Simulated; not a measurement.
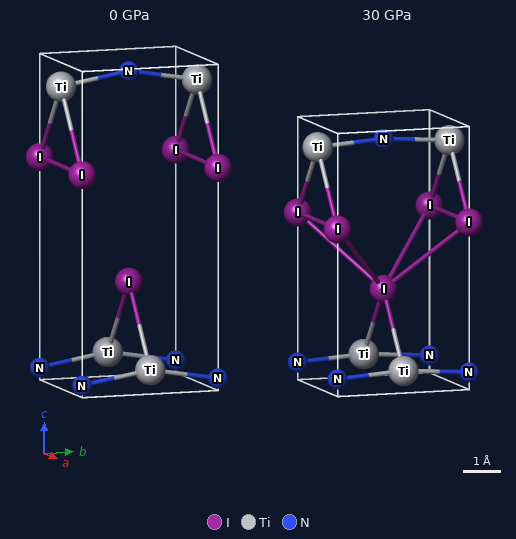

A crystal of TiIN (set up in Pmmn), relaxed (cell and atoms) at several target pressures. The picture shows the first and the last member. A ball-and-stick model of the cell of the calculation, seen slightly off an axis.

Computed with an electronic-structure code: PBEsol, built-in PAW. (plane-wave cutoff 420 eV; k-point mesh 6 × 5 × 3; occupations fermi-dirac; smearing width 0.05 eV; no spin polarisation; cell and atoms relaxed; force threshold 0.01 eV/Å)

```csv
pressure (GPa),volume (Å³/atom),a (Å),b (Å),c (Å)
0,20.679,3.488,3.943,9.022
2,19.439,3.465,3.926,8.573
5,18.498,3.436,3.906,8.270
10,17.478,3.394,3.881,7.963
20,?,?,?,?
30,15.149,3.269,3.822,7.276
```

**Estimate the missing row from the others, and compare with the calculation.**

Murnaghan's form V = V₀(1 + B′P/B₀)^(−1/B′), with V₀ = 20.679 Å³ from the row at zero pressure, fits the other rows with B₀ = 30.6 GPa and B′ = 6.47 (largest miss 0.143 Å³). At 20 GPa it gives 20.679 × (1 + 6.47 × 20/30.6)^(−1/6.47) = 16.014 Å³ per atom. The calculation gives 16.113 Å³/atom (a = 3.324 Å, b = 3.846 Å, c = 7.564 Å). The estimate is 0.099 Å³/atom too low. From the first member to the last: I–I 4.222 → 3.200 Å, I–I 3.488 → 3.269 Å, I–Ti 2.804 → 2.611 Å. New near contacts form, among them: I–I (4.22 → 3.20 Å).

The whole series:

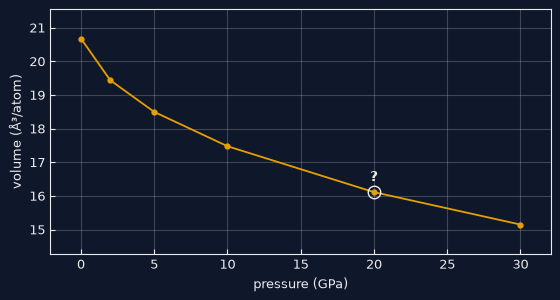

Whether another phase lies lower wasn't checked.

Limits of the set-up: without a dispersion correction the spacing of layers or molecules that only dispersion holds together is unreliable.

Run times: 6 timed runs behind this (PBEsol cell relaxation; inputs of 6 atoms) needed 29 to 45 s of wall time each (median 42 s), on 2 threads of Arm Neoverse V2. Launch command: `dft run input.yaml --threads 2 --pin off --max-ram 5632MiB --backend cpu --events-out ev --progress --plain --runs-dir out`. The hosts were shared with other jobs. The program was a development build.
